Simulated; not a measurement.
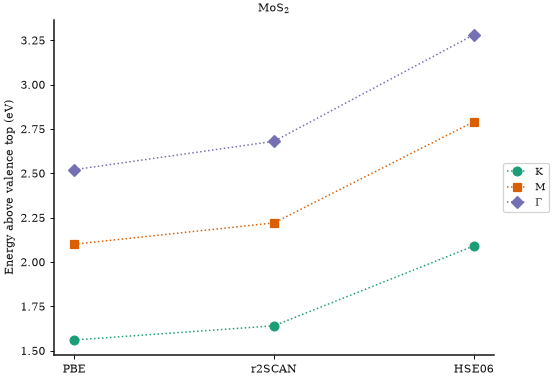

Lowest conduction level at each named k point, counted from the valence-band top at Γ, by several methods on one cell of MoS₂, space group P6_3/mmc, 6 atoms in the cell, relaxed with r2SCAN+rVV10, then under −2.37 % epitaxial xy strain; a = 3.098 Å, c = 12.566 Å (hexagonal axes). All runs are without spin-orbit coupling and carry no moments. Points keep the names that they have in the unstrained cell. The cell is at 7 GPa in PBE. The smallest gap lies off these points.

Does HSE06 shift these levels rigidly from PBE?

The shifts are +0.53 eV at K, +0.69 eV at M and +0.76 eV at Γ, and at points that aren't plotted +0.75 eV (A), +0.69 eV (L) and +0.53 eV (H): over the named points that both runs hold, a spread of 0.23 eV on a mean of 0.66 eV, so one shift describes them only roughly.

How do the methods rank at K?

From low to high: PBE 1.56, r2SCAN 1.64, HSE06 2.09 eV.

Do the methods agree on which of these conduction levels is lowest?

Yes: all put it at K.

```csv
method,program,K (eV),M (eV),Γ (eV)
PBE,unnamed code,1.56,2.10,2.52
r2SCAN,unnamed code,1.64,2.22,2.68
HSE06,unnamed code,2.09,2.79,3.28
```

Settings. PBE: built-in PAW set, 12×12×2 k mesh, 420 eV cutoff, Fermi-Dirac smearing of 0.02 eV. r2SCAN: built-in PAW set, 12×12×2 k mesh, 500 eV cutoff, fixed occupations. HSE06: built-in PAW set, 6×6×2 k mesh, 420 eV cutoff, fixed occupations.

Spin-orbit coupling is left out, which matters for Mo. LDA, GGA and most meta-GGA functionals understate gaps. r2SCAN and HSE06: the PAW data sets were made with another functional. HSE06: the k mesh is thin for exact exchange. Over all k points computed the smallest gap is 1.03 eV in PBE, 1.14 eV in r2SCAN and 1.60 eV in HSE06, from the valence top at Γ to the conduction bottom at a point off the named ones.

Wall-clock times with 6 atoms in the input: PBE single point, 2.5 s; r2SCAN single point, 4.9 s; HSE06 single point, 55 s. They ran on 4 threads of Arm Neoverse V1. Launch command: `dft run input.yaml --threads 4 --pin off --max-ram 4608MiB --backend cpu --events-out ev --progress --plain --runs-dir out`. This isn't a like-for-like benchmark. The hosts were shared, and the program was a development build.
